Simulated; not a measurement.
# Run report: Hf$_{5}$O$_{9}$ (charge +2), single-point calculation

Hf$_{5}$O$_{9}$ (defect cell, 14 atoms in the cell, total charge +2), computed with DFT PBE, scalar-relativistic, plane waves, PAW, PAW set soft_1, no spin polarisation.

The structure derives from an entry of the Crystallography Open Database. Figures and captions count atoms from 1; the log counts them from 0 in places.

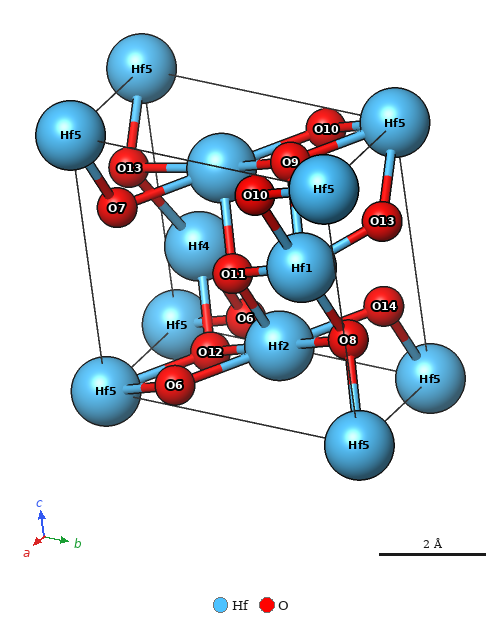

The input geometry (ball-and-stick view of the cell of the calculation, seen slightly off an axis; atoms are numbered from 1 in the order of the input). An atom can appear more than once, as a periodic image.

Key numbers:

```csv
quantity,value
outcome,converged
electrons treated,182
free energy,−83769.5863 eV
Fermi energy,14.472 eV
gap on the k-point mesh,0.43 eV
pressure,8.51 GPa
largest force (length of the vector),8.966 eV/Å
hardware,"4 threads of Arm Neoverse V1, 24 GiB of memory available, shared host"
wall time,40 s (CPU time 2.6 min)
peak memory,0.9 GiB
```

The cell is charged and computed with a neutralising background, so its energy and pressure depend on the cell and aren't those of a real crystal. Spin–orbit coupling is left out, which matters for Hf.

The input:
```yaml
crystal:
  lattice:
    - [-5.0981362878, 0.0, 0.0]
    - [-2.5490681439, 5.0981362878, -2.5490681439]
    - [-2.5490681439, -2.5490681439, -5.0981362878]
  atoms:
    - { symbol: Hf, position: [0.8, 0.8, 0.6] }
    - { symbol: Hf, position: [0.6, 0.6, 0.2] }
    - { symbol: Hf, position: [0.4, 0.4, 0.8] }
    - { symbol: Hf, position: [0.2, 0.2, 0.4] }
    - { symbol: Hf, position: [1.0, 0.0, 1.0] }
    - { symbol: O, position: [0.05, 0.3, 0.1] }
    - { symbol: O, position: [0.85, 0.1, 0.7] }
    - { symbol: O, position: [0.65, 0.9, 0.3] }
    - { symbol: O, position: [0.45, 0.7, 0.9] }
    - { symbol: O, position: [0.95, 0.7, 0.9] }
    - { symbol: O, position: [0.75, 0.5, 0.5] }
    - { symbol: O, position: [0.55, 0.3, 0.1] }
    - { symbol: O, position: [0.4320468321, 0.03332, 0.73334] }
    - { symbol: O, position: [0.15, 0.9, 0.3] }
total_charge: 2
basis:
  ecutwfc: 420
kpoints:
  mp_grid: { grid: [4, 4, 4] }
hamiltonian:
  xc: pbe
  pseudopotentials: { kind: paw, paw: { folder: soft_1 } }
scf:
  occupations: { method: gaussian, width: 0.05 }
output:
  forces: true
  stress: true
  eigenvalues: true
  write_density: true
  write_potential: true
  elf: true
  volumetric_format: npy
```

Launched with:
```bash
dft run input.yaml --threads 4 --pin off --max-ram 8192MiB --backend cpu --events-out ev --progress --plain --runs-dir out
```

What the program printed:
```
Engine: dft, aarch64-unknown-linux-gnu
Pseudopotentials: kind: paw
Pseudopotential: Hf, paw, valence charge 26, recommended cutoff 420 eV (normal), [file]
Pseudopotential: O, paw, valence charge 6, recommended cutoff 420 eV (normal), [file]
Functional definition: PBE
  parameter kappa = 0.804
  parameter beta = 0.06672455060314922
  exchange = pbe_x(kappa = kappa, mu = beta*pi^2/3)
  correlation = pbe_c(beta = beta)
Crystal: 14 atoms, lattice volume = 165.632 Å³
Basis set: ecut = 420 eV, 3269 PW (Γ), exchange–correlation on 72×90×90 points (8 copies of the dense FFT grid, shifted against one another)
Bands: 110, of which v1, the nominal top of the filled ones, is band 91 counted from 1 (90 counted from 0)
Symmetry: 1 space group operations
Space group: P1 (ITA 1), of the structure as read, at distance tolerance 5.5e-5 Å
k-points: 36 of 64 (time reversal used)
Non-local potential: Hf, projectors of the file, l = 0: 3, l = 1: 2, l = 2: 2, l = 3: 3
Non-local potential: O, projectors of the file, l = 0: 2, l = 1: 2, l = 2: 1
PAW form: soft (Blöchl's): semilocal exchange-correlation on the pseudo side does not see the compensation charge
PAW one-centre angular grid: Hf, 590 points (default); XC on 64 Gauss nodes
PAW one-centre angular grid: O, 110 points (default); XC on 64 Gauss nodes
Initial density: superposition of atomic densities (chi_scale 0.1, normalization cell, long waves kept (reshape's long-wave potential 0.11 eV rms))
Initial wavefunctions: pseudopotential atomic-orbital guess
Functional: x = pbe(κ = 0.804, μ = 0.2195149727645171), c = pbe(β = 0.06672455060314922)
SCF iter   1: F=—  HF=-83781.146624 eV  |F-HF|=—  |Δ(HF+E_count)|=         —  Δρ=1.39e-1  dr2=2.87e1  ethr=3.10e-3  ⟨swp⟩=5.8  Hψ=11912  notcnv=0  defer=247
preconditioner: auto → Resta (q_TF=auto, 2.771 Å⁻¹)  ε∞=4.6  [insulator: Δε(μ)=0.751 eV  Ē_g=19.945 eV  σ=0.050 eV  W_gap=1.00  n_scr=62 (ndim 8)  ℏωp=37.8 eV  f_vac=0.002  D(μ)=0.00/eV (n_scr^D=0)  ε∞_Penn≈4.6]
SCF iter   2: F=—  HF=-83772.421371 eV  |F-HF|=—  |Δ(HF+E_count)|=    8.73e0  Δρ=5.91e-2  dr2=6.25e0  ethr=3.10e-3  ⟨swp⟩=3.0  Hψ=8206  notcnv=0  defer=502
SCF iter   3: F=—  HF=-83769.894806 eV  |F-HF|=—  |Δ(HF+E_count)|=    2.53e0  Δρ=2.01e-2  dr2=8.99e-1  ethr=3.10e-3  ⟨swp⟩=2.6  Hψ=6948  notcnv=0  defer=502
SCF iter   4: F=—  HF=-83769.486170 eV  |F-HF|=—  |Δ(HF+E_count)|=   4.09e-1  Δρ=1.09e-2  dr2=1.66e-1  ethr=4.94e-4  ⟨swp⟩=3.0  Hψ=7098  notcnv=0  defer=502
SCF iter   5: F=—  HF=-83769.582655 eV  |F-HF|=—  |Δ(HF+E_count)|=   9.65e-2  Δρ=3.57e-3  dr2=2.74e-2  ethr=9.13e-5  ⟨swp⟩=2.3  Hψ=6937  notcnv=0  defer=502
SCF iter   6: F=—  HF=-83769.582757 eV  |F-HF|=—  |Δ(HF+E_count)|=   1.02e-4  Δρ=1.12e-3  dr2=2.59e-3  ethr=1.50e-5  ⟨swp⟩=2.1  Hψ=5772  notcnv=0  defer=502
SCF iter   7: F=—  HF=-83769.586623 eV  |F-HF|=—  |Δ(HF+E_count)|=   3.87e-3  Δρ=6.47e-4  dr2=5.51e-4  ethr=1.42e-6  ⟨swp⟩=2.1  Hψ=6795  notcnv=0  defer=502
SCF iter   8: F=—  HF=-83769.586436 eV  |F-HF|=—  |Δ(HF+E_count)|=   1.87e-4  Δρ=3.05e-4  dr2=1.46e-4  ethr=3.03e-7  ⟨swp⟩=3.1  Hψ=7658  notcnv=0  defer=502
SCF iter   9: F=—  HF=-83769.586520 eV  |F-HF|=—  |Δ(HF+E_count)|=   8.47e-5  Δρ=7.21e-5  dr2=7.80e-6  ethr=8.04e-8  ⟨swp⟩=2.0  Hψ=6734  notcnv=0  defer=502
SCF iter  10: F=—  HF=-83769.586289 eV  |F-HF|=—  |Δ(HF+E_count)|=   2.31e-4  Δρ=2.49e-5  dr2=9.43e-7  ethr=4.29e-9  ⟨swp⟩=2.0  Hψ=7126  notcnv=0  defer=502
SCF iter  11: F=—  HF=-83769.586290 eV  |F-HF|=—  |Δ(HF+E_count)|=   1.00e-6  Δρ=8.91e-6  dr2=1.19e-7  ethr=5.18e-10  ⟨swp⟩=2.2  Hψ=6695  notcnv=0  defer=502
SCF iter  12: F=-83769.586290 eV  HF=-83769.586290 eV  |F-HF|=9.40e-9  |Δ(HF+E_count)|=   7.79e-9  Δρ=4.00e-6  dr2=2.56e-8  ethr=5.49e-11  ⟨swp⟩=21.8  Hψ=44602  notcnv=0
SCF 1 converged in 12 iterations: F = -83769.586290 eV  dr2 = 2.56e-8
  Residual-converged pass: ⟨swp⟩=1.0  Hψ=4104  notcnv=0  max |occ|·‖R‖ = 7.0e-9 eV (tolerance 1.0e-8 eV)  dr2=2.56e-8  dr2_onsite=2.12e-8  max |Δocc| = 2.6e-19
  greatest PAW one-centre occupation: 0.999 electrons in one spin orbital (limit 2), on the Hf atom at site 4 (counted from 0), in its partial waves of l = 0
```

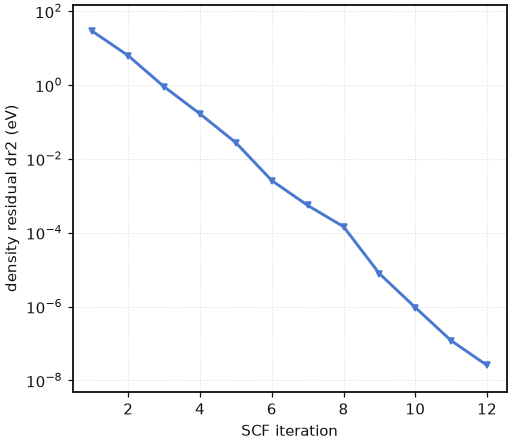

Convergence of the self-consistent field: density residual dr2 against the SCF iteration. The residual falls at every step.

```
SCF converged after 12 iterations
Free energy (F): -83769.586290 eV
Harris-Foulkes:  -83769.586290 eV  (|F-HF|=9.40e-9)
Internal energy: -83769.586290 eV  (E = F + TS)
E sigma→0 (E₀):  -83769.586290 eV
Fermi energy:    14.472246 eV
--- Per-component energies (eV) ---
  E_band       = -163.148628
  E_kinetic    = 3496.328272
  E_local      = -35729.546689  (includes V_loc(G=0)·N_el)
  E_nonlocal   = 780.159219
  E_hartree    = 17014.832967
  E_xc         = -1952.813932
  E_vxc        = -2065.107004  (∫ρ·V_xc dr)
  E_paw        = -39947.301856  (= ΣΔE_a)
  E_vpaw       = -674.655813  (= ΣTr[D̂ρ^β])
  E_aug_tail   = 0.008016  (compensation charges beyond the density's cutoff)
  E_ewald      = -27431.252287
  E_smearing   = -0.000000  (= −TS)
  E_closure    = -0.000000  (closes the sum)
  E_deformation_potential = 45.180845  (in the stress; not in F)
  Σ components = -83769.586290   (vs F -83769.586290, Δ=0.00e0)
--- Forces (eV/Å), atoms counted from 1 ---
  atom   1  Hf    -0.96216854    -0.69573814     1.36819401
  atom   2  Hf    -1.90484429     2.88550649     2.47298546
  atom   3  Hf    -2.92344079    -2.11669421    -3.08995099
  atom   4  Hf     2.82189896    -2.30351913     3.31137891
  atom   5  Hf     0.00054402    -0.68652325     0.12037410
  atom   6  O     -0.12263553    -0.10778266     0.02456324
  atom   7  O     -2.91379183     0.96476995    -0.17521306
  atom   8  O      0.23236897     0.29276407    -0.12721699
  atom   9  O      0.66861385    -2.60054645     0.20468684
  atom  10  O      0.24503647    -0.78088866     1.71314405
  atom  11  O      0.21668079    -0.31232396     0.22632838
  atom  12  O      0.44795795     0.31839121    -1.86565398
  atom  13  O      4.90941035     6.50479440    -3.73756556
  atom  14  O     -0.71565273    -1.36224719    -0.44606762
  max |Σ_I F_I| component: 3.75e-5 eV/Å
--- Stress (GPa, compression-positive) ---
        8.465071      -0.191116      -3.132116
       -0.191116      10.911143      -2.558254
       -3.132116      -2.558254       6.146867
  P = ⅓ Tr σ = 8.5077 GPa (85.077 kbar)
--- Band table (eV; the first three rows and the last of 36) ---
  k-point 0: bands = ["-47.5219", "-47.3020", "-47.1111", "-46.6191", "-46.3178", "-16.2819", "-16.1401", "-16.0842", "-16.0247", "-15.9353", "-15.8767", "-15.8042", "-15.6840", "-15.6736", "-15.6107", "-15.2936", "-15.2739", "-15.2377", "-14.9863", "-14.9453", "-4.3572", "-3.1097", "-2.9879", "-2.8203", "-2.7809", "-2.4895", "-2.3651", "-2.2194", "-1.6906", "2.5389", "2.5445", "2.5685", "2.5909", "2.5946", "2.6523", "2.6664", "2.7726", "2.7763", "2.7879", "2.8200", "2.8210", "2.8854", "2.8978", "2.9813", "2.9837", "2.9846", "3.0198", "3.0214", "3.0800", "3.1022", "3.5132", "3.5142", "3.5244", "3.5315", "3.5364", "3.5408", "3.5648", "3.8224", "3.8271", "3.8475", "3.8637", "3.8676", "3.9128", "3.9369", "8.7944", "8.8776", "8.9687", "9.1363", "9.1619", "9.3055", "9.4424", "9.6165", "9.6704", "9.8100", "10.1486", "10.7789", "11.0629", "11.1344", "11.3177", "11.9571", "12.1423", "12.3330", "12.5400", "12.8908", "13.0496", "13.1362", "13.2979", "13.3548", "13.5688", "13.6651", "13.9829", "14.6875", "17.3047", "17.7851", "18.0193", "18.2018", "18.4004", "18.8661", "19.2558", "19.2800", "19.3827", "19.8565", "19.9433", "20.2450", "20.5818", "20.8069", "21.0821", "21.1921", "21.4107", "21.6820"]
  k-point 1: bands = ["-47.5218", "-47.3020", "-47.1111", "-46.6191", "-46.3178", "-16.2818", "-16.1436", "-16.0872", "-16.0215", "-15.9281", "-15.8665", "-15.8195", "-15.6949", "-15.6670", "-15.6043", "-15.2922", "-15.2742", "-15.2356", "-14.9818", "-14.9558", "-4.1770", "-3.2673", "-3.0299", "-2.8560", "-2.7637", "-2.4529", "-2.3403", "-2.2051", "-1.7737", "2.5389", "2.5444", "2.5683", "2.5910", "2.5938", "2.6527", "2.6668", "2.7721", "2.7759", "2.7873", "2.8201", "2.8209", "2.8853", "2.8976", "2.9806", "2.9837", "2.9846", "3.0193", "3.0215", "3.0800", "3.0987", "3.5135", "3.5142", "3.5240", "3.5308", "3.5366", "3.5409", "3.5639", "3.8224", "3.8260", "3.8449", "3.8647", "3.8655", "3.9127", "3.9293", "8.2987", "8.9762", "9.1094", "9.1483", "9.2925", "9.3363", "9.5549", "9.6119", "9.8944", "10.1501", "10.4101", "10.5760", "10.9611", "11.1115", "11.3991", "11.7255", "11.9794", "12.3082", "12.4012", "12.7552", "12.8897", "13.0749", "13.2430", "13.4249", "13.6452", "13.7180", "14.0989", "14.8341", "17.3157", "17.6048", "18.0286", "18.3272", "18.5532", "18.9031", "19.2135", "19.2739", "19.4113", "19.7691", "20.0294", "20.3362", "20.4826", "20.8517", "21.0398", "21.3633", "21.6139", "21.7126"]
  k-point 2: bands = ["-47.5218", "-47.3020", "-47.1111", "-46.6191", "-46.3179", "-16.2822", "-16.1487", "-16.0892", "-16.0124", "-15.9194", "-15.8716", "-15.8258", "-15.6897", "-15.6775", "-15.5968", "-15.2885", "-15.2766", "-15.2340", "-14.9792", "-14.9641", "-3.7749", "-3.6824", "-3.0347", "-2.8750", "-2.7643", "-2.4237", "-2.2786", "-2.2003", "-1.8770", "2.5389", "2.5444", "2.5680", "2.5911", "2.5929", "2.6530", "2.6672", "2.7715", "2.7756", "2.7867", "2.8201", "2.8209", "2.8853", "2.8975", "2.9800", "2.9831", "2.9853", "3.0188", "3.0216", "3.0800", "3.0954", "3.5134", "3.5144", "3.5236", "3.5304", "3.5368", "3.5409", "3.5630", "3.8223", "3.8247", "3.8421", "3.8635", "3.8658", "3.9127", "3.9227", "8.0294", "8.8553", "9.0838", "9.2672", "9.5056", "9.5765", "9.7074", "9.7986", "9.8641", "10.2101", "10.6802", "10.8485", "10.8767", "10.9794", "11.2793", "11.3751", "11.7503", "12.0243", "12.3512", "12.7162", "12.8309", "13.0865", "13.2990", "13.5104", "13.6344", "13.7257", "14.2570", "14.9154", "17.3207", "17.4475", "18.1069", "18.4257", "18.6701", "18.9152", "19.1445", "19.2956", "19.4938", "19.7357", "19.9637", "20.2313", "20.5916", "20.9121", "21.1640", "21.3532", "21.6644", "21.7391"]
  k-point 35: bands = ["-47.5218", "-47.3020", "-47.1111", "-46.6191", "-46.3179", "-16.2798", "-16.1300", "-16.1007", "-16.0508", "-15.9224", "-15.8755", "-15.8200", "-15.6763", "-15.6644", "-15.5946", "-15.2920", "-15.2890", "-15.2309", "-14.9805", "-14.9545", "-3.5252", "-3.4234", "-3.2994", "-2.9109", "-2.8118", "-2.4753", "-2.3658", "-2.2310", "-2.0240", "2.5389", "2.5440", "2.5693", "2.5896", "2.5948", "2.6523", "2.6641", "2.7720", "2.7762", "2.7883", "2.8165", "2.8221", "2.8860", "2.8972", "2.9775", "2.9829", "2.9843", "3.0176", "3.0215", "3.0803", "3.0917", "3.5136", "3.5154", "3.5236", "3.5279", "3.5346", "3.5411", "3.5540", "3.8226", "3.8256", "3.8388", "3.8618", "3.8649", "3.9132", "3.9195", "9.0577", "9.2876", "9.3963", "9.4954", "9.5727", "9.8197", "9.9205", "10.0065", "10.0471", "10.3366", "10.4448", "10.8188", "10.9074", "10.9519", "11.1314", "11.5916", "11.6661", "11.7627", "11.9329", "12.3781", "12.4773", "12.6241", "12.8055", "12.8594", "13.2343", "13.3583", "13.6912", "15.5967", "17.3069", "17.7381", "18.0139", "18.6136", "18.6894", "18.8292", "18.9278", "19.2310", "19.4217", "19.5078", "19.8210", "20.2520", "20.8862", "20.9586", "21.0787", "21.4793", "21.5194", "21.9804"]
```

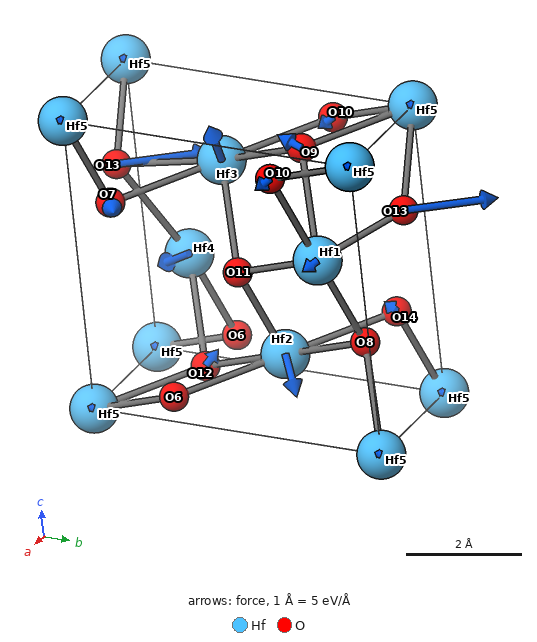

Forces on the atoms as blue arrows (ball-and-stick view of the cell of the calculation, seen slightly off an axis; atoms are numbered from 1 in the order of the input); the smallest are left out. The largest act on O13 (8.97 eV/Å); Hf4 (4.92 eV/Å); Hf3 (4.75 eV/Å); Hf2 (4.25 eV/Å), among others. The geometry is not a stationary point of this energy.

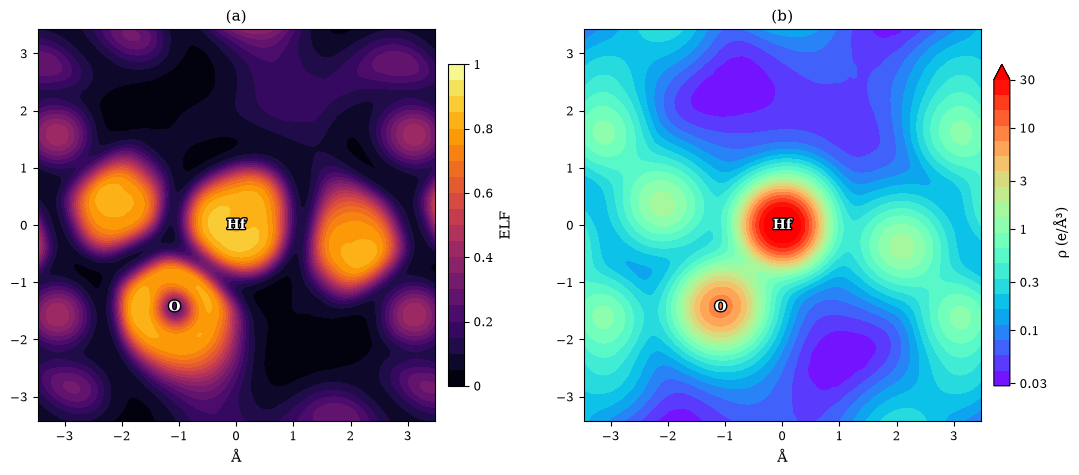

(a) electron localisation function; (b) valence pseudo-density on the (111) plane of the calculation cell. Hf–O (1.80 Å): the density is about 1.4 e/Å³ at the midpoint; the ELF peaks at about 0.80 in the valence shell of O, 0.5 Å from its nucleus, and drops to about 0.30 between the two atoms. Away from the nuclei the density in this plane falls to 0.03 e/Å³ at its lowest. The strong features right at Hf lie inside the PAW spheres (semicore, d or f shells) and say nothing about bonding. The plotted fields are those of the smooth pseudo-waves, so they aren't physical inside the PAW spheres.

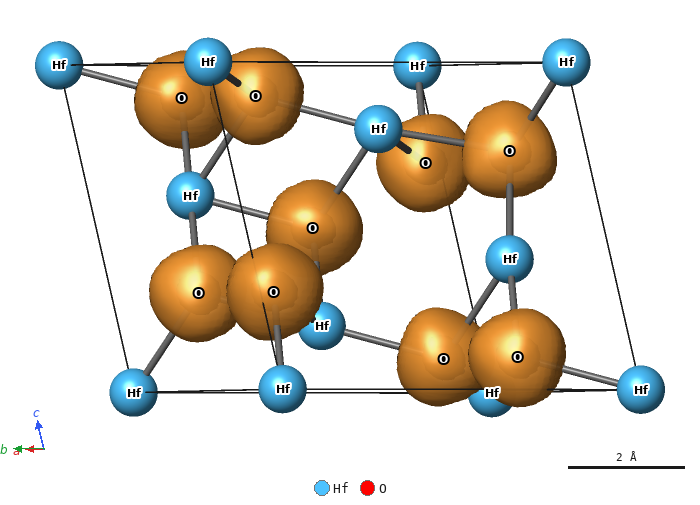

Isosurface of the electron localisation function at 0.7 (orange), seen at an oblique angle. Core shells and regions of very low density are left out. Sticks mark near contacts. The outline is the calculation cell. Along the contacts the grid gives the following. Hf–O (1.80 Å): the ELF peaks at about 0.80 in the valence shell of O, 0.5 Å from its nucleus, and drops to about 0.30 between the two atoms.
